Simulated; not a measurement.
Band-structure calculation, with input and output: HfBrN (part 2 of 2)

Continued. System: HfBrN (R-3m, 6 atoms in the cell). Method: DFT, HSE06, plane waves, PAW, no spin polarisation; cutoff 420 eV, 6×6×6 k-mesh, fixed occupations. The structure derives from a Materials Project entry. The geometry comes from this level: r2scan-rvv10 (a point of a series of strains). It belongs to a series of runs on one base structure; here: biaxial_xy strain -1.7%.

Output, continued:
```
--- Per-component energies (eV) ---
  E_band       = -411.603205
  E_kinetic    = 1371.265103
  E_local      = -21303.333849  (includes V_loc(G=0)·N_el)
  E_nonlocal   = -2286.065332
  E_hartree    = 10027.759208
  E_xc         = -988.055219
  E_vxc        = -709.960526  (∫ρ·V_xc dr)
  E_exx        = -284.682307  (= α·E_x^exact, valence–valence)
  E_paw        = -18558.040185  (= ΣΔE_a)
  E_vpaw       = 3030.334953  (= ΣTr[D̂ρ^β])
  E_aug_tail   = 0.000192  (compensation charges beyond the density's cutoff)
  E_ewald      = -5771.908106
  E_core_change = 1.533315  (= ΣΔE_core)
  E_smearing   = -0.000000  (= −TS)
  E_closure    = -0.000000  (closes the sum)
  Σ components = -37791.527179   (vs F -37791.527179, Δ=0.00e0)
--- Forces (eV/Å), atoms counted from 1 ---
  atom   1  Hf    -0.00000000    -0.00000000    -0.04756531
  atom   2  Hf     0.00000000     0.00000000     0.04756531
  atom   3  Br    -0.00000000     0.00000000     0.05793177
  atom   4  Br     0.00000000    -0.00000000    -0.05793177
  atom   5  N      0.00000000     0.00000000     0.00079173
  atom   6  N     -0.00000000    -0.00000000    -0.00079173
  max |Σ_I F_I| component: 2.17e-19 eV/Å
--- Stress (GPa, compression-positive) ---
        6.113552       0.000000       0.000000
        0.000000       6.113552      -0.000000
        0.000000      -0.000000       1.779231
  P = ⅓ Tr σ = 4.6688 GPa (46.688 kbar)
--- Band table (eV; the first three rows and the last of 32) ---
  k-point 0: bands = ["-53.5327", "-53.5097", "-21.1617", "-20.7990", "-20.7990", "-20.7473", "-20.7253", "-20.7253", "-6.0300", "-5.4387", "-4.6976", "-4.3893", "-3.4368", "-3.4368", "-3.4358", "-3.4296", "-3.4296", "-3.4105", "-3.4096", "-3.4096", "-3.4002", "-3.4002", "-3.3796", "-3.3784", "-3.2140", "-2.8230", "5.7032", "6.1197", "6.1197", "6.8185", "6.8185", "7.1430", "7.4161", "10.0335", "10.0335", "10.0693", "10.0693", "10.8767", "15.1264", "15.1264", "15.2748", "16.2179", "16.3015"]
  k-point 1: bands = ["-53.5280", "-53.5077", "-21.1467", "-20.9238", "-20.8269", "-20.8099", "-20.7435", "-20.7335", "-5.6988", "-5.2198", "-4.5782", "-4.2888", "-3.4395", "-3.4354", "-3.4350", "-3.4262", "-3.4212", "-3.4125", "-3.4111", "-3.4093", "-3.4037", "-3.4015", "-3.3872", "-3.3850", "-3.2022", "-2.8106", "5.5414", "5.8053", "6.3382", "6.3683", "7.3332", "7.5211", "8.0017", "8.7251", "9.1175", "9.6199", "9.8047", "10.5380", "15.1992", "15.3155", "15.8359", "16.5549", "16.9108"]
  k-point 2: bands = ["-53.5178", "-53.5046", "-21.1774", "-21.1306", "-20.8980", "-20.8808", "-20.7812", "-20.7550", "-5.0227", "-4.8353", "-4.2822", "-4.0566", "-3.4350", "-3.4332", "-3.4296", "-3.4214", "-3.4160", "-3.4153", "-3.4097", "-3.4084", "-3.4054", "-3.4042", "-3.3999", "-3.3924", "-3.1815", "-2.8360", "4.9330", "6.1130", "6.3504", "6.6257", "6.8981", "7.0069", "8.2938", "8.4770", "8.9722", "9.0483", "9.4140", "9.8140", "15.5012", "15.6937", "16.0628", "16.8589", "17.0522"]
  k-point 31: bands = ["-53.5327", "-53.5097", "-21.1616", "-20.7990", "-20.7990", "-20.7473", "-20.7253", "-20.7253", "-5.9255", "-5.6311", "-4.5665", "-4.4241", "-3.4368", "-3.4368", "-3.4360", "-3.4296", "-3.4296", "-3.4102", "-3.4096", "-3.4096", "-3.4002", "-3.4002", "-3.3796", "-3.3784", "-3.2015", "-2.8394", "6.0188", "6.1199", "6.1217", "6.1217", "6.8161", "6.8161", "8.5262", "9.9576", "9.9576", "10.1486", "10.1486", "10.3484", "15.1205", "15.1205", "15.3030", "16.2944", "16.3161"]
```

File rho_z.tsv:
```
# z_ang	rho[e/angstrom^3]
# format = dft-planar-average/11
# lattice	1.771233156	1.022621940	9.780928454
# lattice	-1.771233156	1.022621940	9.780928454
# lattice	0.000000000	-2.045243879	9.780928455
# sites	6
# site	72	0.000000000	0.000000000	6.203974863
# site	72	0.000000000	0.000000000	23.138810501
# site	35	0.000000000	0.000000000	11.370331470
# site	35	0.000000000	0.000000000	17.972453893
# site	7	0.000000000	0.000000000	4.026411782
# site	7	0.000000000	0.000000000	25.316373582
0.000000	5.469753e-1
0.416353	5.915593e-1
0.832706	7.110676e-1
1.249060	8.656990e-1
1.665413	9.986250e-1
2.081766	1.053807e0
2.498119	1.003470e0
2.914472	8.660995e-1
3.330825	6.938611e-1
3.747179	5.393994e-1
4.163532	4.315199e-1
4.579885	3.732917e-1
4.996238	3.556477e-1
5.412591	3.732917e-1
5.828945	4.315199e-1
6.245298	5.393994e-1
6.661651	6.938611e-1
7.078004	8.660995e-1
7.494357	1.003470e0
7.910710	1.053807e0
8.327064	9.986250e-1
8.743417	8.656990e-1
9.159770	7.110676e-1
9.576123	5.915593e-1
```

File v_z.tsv:
```
# z_ang	v_es[eV]	v_tot[eV]
# format = dft-planar-average/11
# xc	hse06
# density_cutoff_ev	1680
# datasets	Hf=:simpson_from_first_knot:soft:fock:shift=0	Br=:simpson_from_first_knot:soft:fock:shift=0	N=:simpson_from_first_knot:soft:fock:shift=0
# lattice	1.771233156	1.022621940	9.780928454
# lattice	-1.771233156	1.022621940	9.780928454
# lattice	0.000000000	-2.045243879	9.780928455
# sites	6
# site	72	0.000000000	0.000000000	6.203974863
# site	72	0.000000000	0.000000000	23.138810501
# site	35	0.000000000	0.000000000	11.370331470
# site	35	0.000000000	0.000000000	17.972453893
# site	7	0.000000000	0.000000000	4.026411782
# site	7	0.000000000	0.000000000	25.316373582
0.000000	8.170528e0	-1.641463e-1
0.416353	8.129563e0	-2.155052e-1
0.832706	7.977217e0	-4.353269e-1
1.249060	7.609287e0	-9.428503e-1
1.665413	7.076958e0	-1.642557e0
2.081766	6.554903e0	-2.330308e0
2.498119	6.161739e0	-2.857924e0
2.914472	5.941156e0	-3.146138e0
3.330825	5.778307e0	-3.298662e0
3.747179	5.518879e0	-3.483033e0
4.163532	5.185344e0	-3.705962e0
4.579885	4.947452e0	-3.837058e0
4.996238	4.872503e0	-3.865094e0
5.412591	4.947452e0	-3.837058e0
5.828945	5.185344e0	-3.705962e0
6.245298	5.518879e0	-3.483033e0
6.661651	5.778307e0	-3.298662e0
7.078004	5.941156e0	-3.146138e0
7.494357	6.161739e0	-2.857924e0
7.910710	6.554903e0	-2.330308e0
8.327064	7.076958e0	-1.642557e0
8.743417	7.609287e0	-9.428503e-1
9.159770	7.977217e0	-4.353269e-1
9.576123	8.129563e0	-2.155052e-1
```

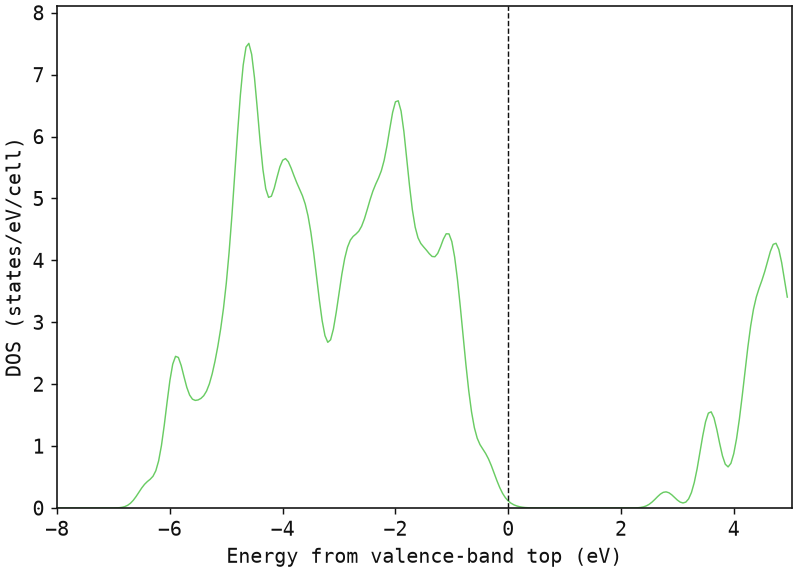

Density of states (the curve is built from the levels of the k mesh with Gaussians 0.4 eV wide, which also blur the band edges), with energies from the valence-band top. There is a gap of 2.79 eV on the k-point mesh. Small ripples come from the finite k-point mesh.

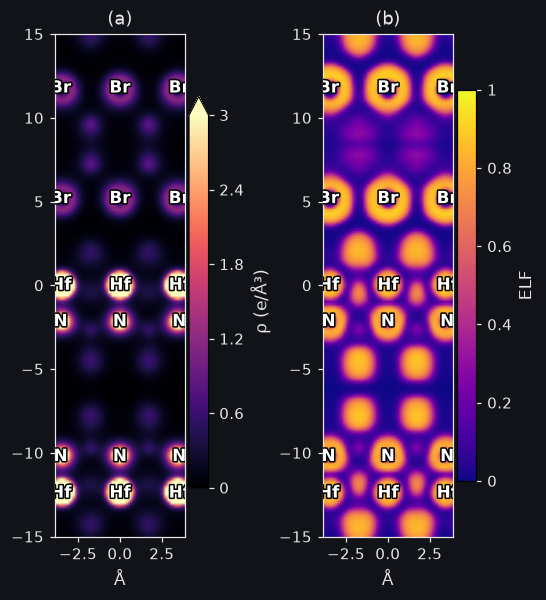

(a) valence charge density (pseudo); (b) ELF on the (010) plane of the conventional cell. The section cuts through Hf, Br and N sites. Hf–N (2.18 Å): ρ is about 0.68 e/Å³ halfway; the ELF is about 0.25 at the midpoint. Away from the nuclei the density in this plane falls to 0.008 e/Å³ at its lowest. The strong features right at Hf lie inside the PAW spheres (semicore, d or f shells) and say nothing about bonding. The fields are those of the smooth PAW valence density.

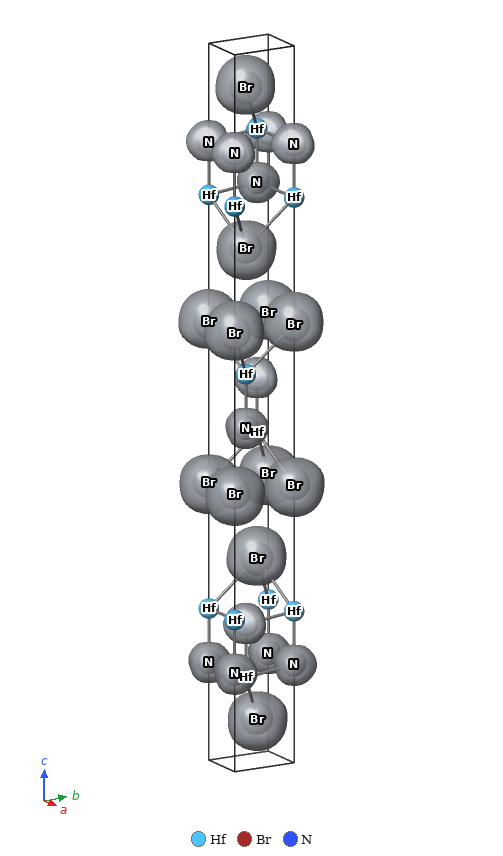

Isosurface of the ELF at 0.75 (grey), seen slightly off an axis. Only the valence region is drawn (cores and ρ < 0.01 e/Å³ removed). Sticks mark near contacts. The outline is the cell set on symmetry axes. Along the contacts the grid gives the following. Hf–N (2.09 Å): the ELF is about 0.25 at the midpoint. Hf–Br (2.85 Å): the ELF is about 0.35 at the midpoint, which marks a largely ionic contact.

This output came from the following input.

The input:
```yaml
crystal:
  lattice:
    - [1.7712331564, 1.0226219397, 9.7809284545]
    - [-1.7712331564, 1.0226219397, 9.7809284545]
    - [0.0, -2.0452438793, 9.7809284545]
  atoms:
    - { symbol: Hf, position: [0.211431014, 0.211431014, 0.211431014] }
    - { symbol: Hf, position: [0.788568986, 0.788568986, 0.788568986] }
    - { symbol: Br, position: [0.387500073, 0.387500073, 0.387500073] }
    - { symbol: Br, position: [0.612499927, 0.612499927, 0.612499927] }
    - { symbol: "N", position: [0.1372198219, 0.1372198219, 0.1372198219] }
    - { symbol: "N", position: [0.8627801781, 0.8627801781, 0.8627801781] }
kpoints:
  mp_grid: { grid: [6, 6, 6] }
  band_path:
    path:
      - [0.0, 0.0, 0.0]
      - [0.5, 0.5, 0.5]
      - [0.8257961911, 0.1742038089, 0.5]
      - [0.5, -0.1742038089, 0.1742038089]
      - [0.5, 0.0, 0.0]
      - [0.3371019044, -0.3371019044, 0.0]
      - [0.6628980956, 0.0, 0.3371019044]
      - [0.5, 0.0, 0.5]
      - [0.5, -0.156783428, 0.156783428]
      - [-0.072917, 0.25, -0.40625]
    npoints: 1
hamiltonian:
  xc: hse06
scf:
  occupations: { method: fixed }
  n_extra_bands: 5
output:
  forces: true
  stress: true
  eigenvalues: true
  write_density: true
  write_potential: true
  elf: true
  volumetric_format: npy
```

Launched with:
```bash
dft run input.yaml --threads 4 --pin off --max-ram 4608MiB --backend cpu --events-out ev --progress --plain --runs-dir out
```

Summary:

- outcome: converged
- space group (tolerance 0.01 Å): R-3m (166)
- electrons treated: 76
- free energy: −37791.5272 eV
- Fermi energy: 10.877 eV
- gap on the k-point mesh: 2.79 eV
- pressure: 4.67 GPa
- largest force (length of the vector): 0.058 eV/Å
- hardware: 4 threads of Arm Neoverse V2, 24 GiB of memory available, shared host
- wall time: 5.6 min (CPU time 21 min)
- peak memory: 3.7 GiB

Notes:

The program warns: the exchange loop's threshold is looser than advised for the stress; the SCF threshold is looser than advised for the printed stress. Spin–orbit coupling is left out, which matters for Hf.
